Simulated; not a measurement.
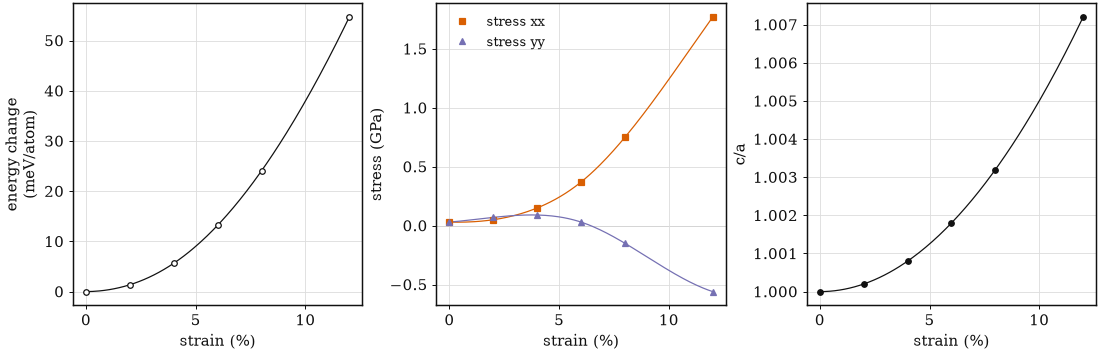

Method: energy, stress and cell of a relaxed crystal along a series of strains, atoms and what the cell freedom names relaxed within the symmetry; stress is positive in compression; plane waves with PAW datasets, Γ-centred k mesh; energies extrapolated to zero smearing. Level: r2SCAN, no spin polarisation.

- wave cutoff: 500 eV
- k mesh: 14×14×14
- occupations: Gaussian
- smearing width: 0.1 eV
- strain kind: shear ca
- cell freedom: cell held, c moved along a by strain times its height

Starting cell:
```xyz
4
Lattice="3.6418 0.0000 0.0000 0.0000 3.6418 0.0000 0.0000 0.0000 3.6418" Properties=species:S:1:pos:R:3 pbc="T T T"
Al    0.0000    0.0000    0.0000
Cu    1.8209    1.8209    0.0000
Cu    1.8209    0.0000    1.8209
Cu    0.0000    1.8209    1.8209
```

Caption: Energy change, stress xx, c/a and stress yy against strain for AlCu₃, space group Pm-3m (No. 221).

The energy change rises from 0.00 meV/atom at strain 0 % to 54.69 meV/atom at 12 %. The stress xx rises from 0.03 GPa at strain 0 % to 1.77 GPa at 12 %. The c/a rises from 1.0000 at strain 0 % to 1.0072 at 12 %. The stress yy goes from 0.03 GPa at strain 0 % to −0.56 GPa at 12 %, not monotonically, with a high of 0.09 GPa at 4 %. The solid is metallic at every point.

Time and hardware: 6 timed runs behind this (r2SCAN single point; inputs of 4 atoms) took 27 s to 5.9 min of wall time each (median 5.4 min), on one thread of Intel Xeon Platinum 8259CL (Skylake/Cascade Lake) or Intel Xeon at 2.5 GHz (Skylake/Cascade Lake). The hosts were shared, and the program was a development build.
